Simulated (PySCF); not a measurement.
**Energy of AgBr along an even scaling of the cell**

System: AgBr (Fm-3m, 2 atoms in the cell).
Method: Kohn-Sham DFT of a periodic cell in Gaussian orbitals, LDA, DZVP-MOLOPT-SR/GTH-PBE, no spin polarisation (PySCF 2.14.0).

The 7 runs differ only in the geometry, by an even scaling of the cell at fixed fractional positions. The structure derives from an entry of the Crystallography Open Database.

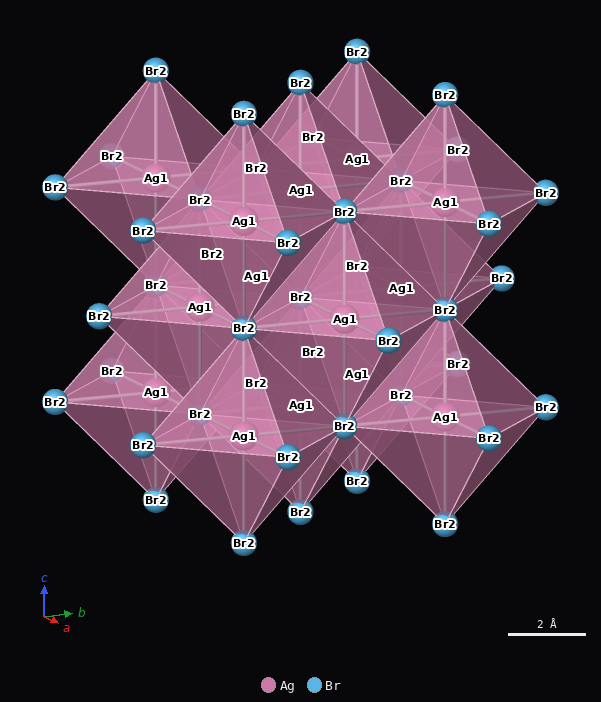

Figure 1. The structure of run 4 (polyhedral view of the cell 4 times as large as that of the calculation, set on its symmetry axes, seen slightly off an axis; polyhedra are completed across the faces of the cell; atoms are numbered from 1 in the order of the input). An atom can appear more than once, as a periodic image.

**Input file of run 4**
```python
import json
import numpy as np
from pyscf.pbc import gto, scf, dft, df

cell = gto.Cell()
cell.basis = {'Ag': 'DZVP-MOLOPT-SR-GTH-q11', 'Br': 'DZVP-MOLOPT-SR-GTH-q7'}
cell.pseudo = {'Ag': 'GTH-PBE-q11', 'Br': 'GTH-PBE-q7'}
cell.fromfile('POSCAR', format='poscar')
cell.ke_cutoff = 77  # hartree
cell.exp_to_discard = 0.02
cell.precision = 1e-08
cell.space_group_symmetry = True
cell.symmorphic = False
cell.max_memory = 5880  # MB
cell.verbose = 4
cell.build()

res = {}
kpts = cell.make_kpts([4, 4, 4], space_group_symmetry=True, time_reversal_symmetry=True)
cell.space_group_symmetry = False  # the mesh holds the operations; no search on the supercells of the integral code
mf = dft.KRKS(cell, kpts, xc='LDA_X,LDA_C_PW')
mf = mf.multigrid_numint()
mf = mf.smearing(sigma=0.00183747, method='fermi')  # hartree
mf.conv_tol = 1e-07
mf.max_cycle = 60

mf.kernel()
res.update(converged=bool(mf.converged), e_tot=mf.e_tot, nelec=cell.nelectron, nao=cell.nao, mesh=list(map(int, cell.mesh)), a=cell.lattice_vectors().tolist(), coords=cell.atom_coords().tolist(),
           mo_energy=[np.real(x).tolist() for x in mf.mo_energy], mo_occ=[np.real(x).tolist() for x in mf.mo_occ])
res.update(e_free=mf.e_free, e_zero=mf.e_zero)
res.update(kpts=kpts.kpts_scaled_ibz.tolist(), weights=kpts.weights_ibz.tolist())
res['parts'] = {k: float(np.real(v)) for k, v in mf.scf_summary.items() if np.isscalar(v)}
json.dump(res, open('results.json', 'w'))
if not mf.converged:
    raise SystemExit('SCF not converged')

print('levels (eV)')
for i, kp in enumerate(res['kpts'][:40]):
    print('k %7.4f %7.4f %7.4f  ' % tuple(kp), ' '.join('%.3f' % (x * 27.211386) for x in res['mo_energy'][i][:14]))

mf = mf.to_khf()  # unfold to the whole mesh
kpts = mf.kpts
# Mulliken populations
dm, s = np.asarray(mf.make_rdm1()), np.asarray(mf.get_ovlp())
sites = cell.aoslice_by_atom()[:, 2:]
tot = np.einsum('kij,kji->i', dm, s).real / len(kpts)
res['mulliken'] = [cell.atom_charge(i) - tot[a0:a1].sum() for i, (a0, a1) in enumerate(sites)]
print('Mulliken charges', np.round(res['mulliken'], 5))
res['done'] = True
json.dump(res, open('results.json', 'w'))
```

**File POSCAR of run 4**
```
AgBr
1.0
    0.0000000000      2.8701500000      2.8701500000
    2.8701500000      0.0000000000      2.8701500000
    2.8701500000      2.8701500000      0.0000000000
Ag Br
1 1
Direct
    0.0000000000      0.0000000000      0.0000000000
    0.5000000000      0.5000000000      0.5000000000
```

Command:
```bash
OMP_NUM_THREADS=4 python -u run.py > log
```

Run 3 differs from it as follows:
```diff
-    0.0000000000      2.8701500000      2.8701500000
-    2.8701500000      0.0000000000      2.8701500000
-    2.8701500000      2.8701500000      0.0000000000
+    0.0000000000      2.8508866679      2.8508866679
+    2.8508866679      0.0000000000      2.8508866679
+    2.8508866679      2.8508866679      0.0000000000
```

**Results, with one run withheld**

```tsv
run	volume per atom (Å³)	free energy per atom, from the lowest run given (meV)	gap on the mesh (eV)
1	22.225	2.24	0.28
2	22.698	0.00	0.29
3	23.171	?	?
4	23.644	5.52	0.30
5	24.116	12.55	0.30
6	24.589	21.99	0.31
7	25.062	33.59	0.32
```

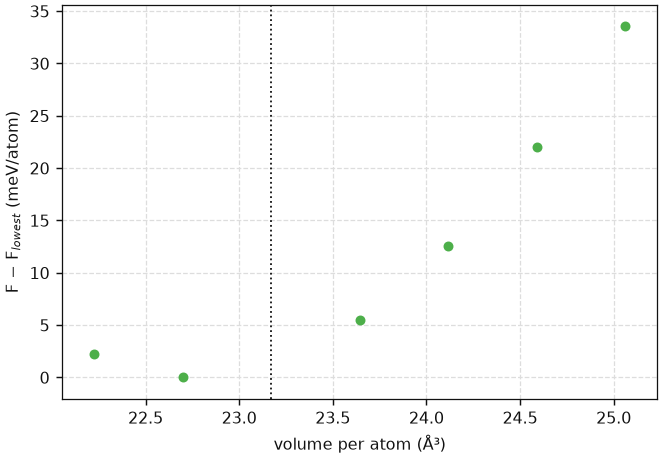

Figure 2. Free energy per atom of the runs given; the dotted line marks run 3.

Fit the runs given and predict run 3.

A cubic polynomial in V^(−2/3) (the Birch–Murnaghan form), fitted to the 6 runs given, misses them by at most 0.01 meV per atom. With x = V^(−2/3) − 0.12124 Å⁻², it reads F = 6.0726 − 3702.9 x + 5.5577e+05 x² + 1.7785e+06 x³ (meV per atom). At run 3 it gives 1.22 meV per atom, and the run itself gives 1.22. The fit has its minimum at 22.758 Å³ per atom, where V d²F/dV² gives 55.6 GPa: the bulk modulus at this level, since symmetry fixes the shape and the positions. The gap on the mesh goes, without turning, from 0.28 eV in run 1 to 0.32 eV in run 7; run 3 has 0.29 eV. These are gaps of this functional on this mesh, which can miss the band edges; they aren't the measured gap.

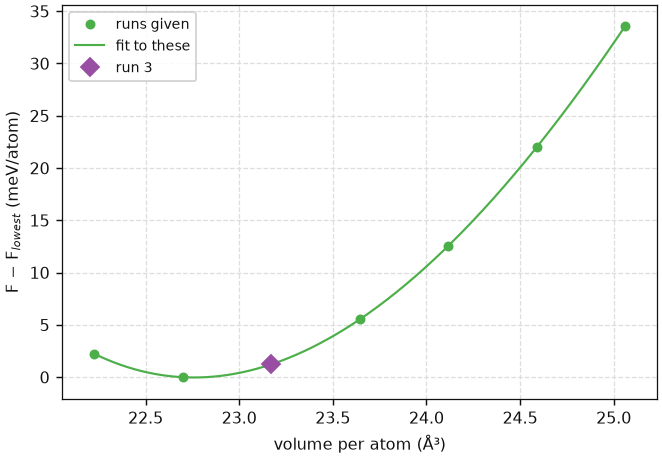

Figure 3. The fit and the withheld run.

**Output, shortened to warnings, some set-up lines, iterations and results (run 3)**
```
k-points in IBZ                         weights
[...]
cycle= 1 E= -50.3276375801572  delta_E= 0.0303  |g|= 0.354  |ddm|= 7.33
cycle= 2 E= -50.3238012944148  delta_E= 0.00384  |g|= 0.484  |ddm|= 6.89
cycle= 3 E= -50.3383425501906  delta_E= -0.0145  |g|= 0.056  |ddm|= 3.64
cycle= 4 E= -50.3385312239107  delta_E= -0.000189  |g|= 0.00521  |ddm|= 0.16
cycle= 5 E= -50.3385320500447  delta_E= -8.26e-07  |g|= 7.56e-05  |ddm|= 0.0183
cycle= 6 E= -50.3385320471772  delta_E= 2.87e-09  |g|= 1.92e-06  |ddm|= 0.000218
    sigma = 0.00183747  Optimized mu = 0.264951724643  entropy = 0.0394794426086
nelec by numeric integration = 17.999999999999737
    Total E(T) = -50.3385320486979  Free energy = -50.3386045909893  E0 = -50.3385683198436
Extra cycle  E= -50.3385320486979  delta_E= -1.52e-09  |g|= 2.21e-06  |ddm|= 1.25e-05
converged SCF energy = -50.3385320486979
levels (eV)
k  0.0000  0.0000  0.0000   -8.276 4.047 4.047 4.059 4.059 4.059 4.923 4.923 4.923 7.295 16.996 16.996 16.996 18.846
k  0.5000  0.5000  0.0000   -7.741 2.360 3.745 3.933 3.933 4.227 4.519 4.519 4.614 8.334 13.874 16.062 18.133 18.133
k  0.5000  0.5000  0.5000   -7.782 1.367 2.591 2.591 4.406 4.406 4.755 7.006 7.006 10.938 13.796 13.796 14.023 24.093
k  0.7500  0.5000  0.2500   -7.709 2.535 2.737 2.737 4.518 4.520 4.597 4.597 5.316 10.758 14.024 14.550 14.550 20.345
k  0.7500  0.7500  0.0000   -7.994 2.244 3.763 3.763 3.901 4.136 5.029 5.029 5.206 10.220 13.540 14.662 16.672 16.672
k  0.7500  0.7500  0.2500   -7.764 2.010 2.712 2.961 4.206 4.450 4.675 5.625 5.823 10.358 13.151 14.884 15.815 18.291
k  0.7500  0.7500  0.5000   -7.821 1.877 2.668 3.005 4.312 4.389 4.869 5.020 6.894 11.895 12.401 14.252 14.471 18.843
k  0.7500  0.7500  0.7500   -8.045 2.549 3.078 3.078 4.227 4.227 4.556 6.174 6.174 9.655 14.218 15.191 15.191 18.748
Mulliken charges [ 0.13852 -0.13852]
```

Cost: 7 timed runs behind this (inputs of 2 atoms) took 40 s to 3 min of wall time each (median 2.8 min), on 4 threads of Intel Xeon Platinum 8259CL (Skylake/Cascade Lake). The hosts were shared, so the times are rough.
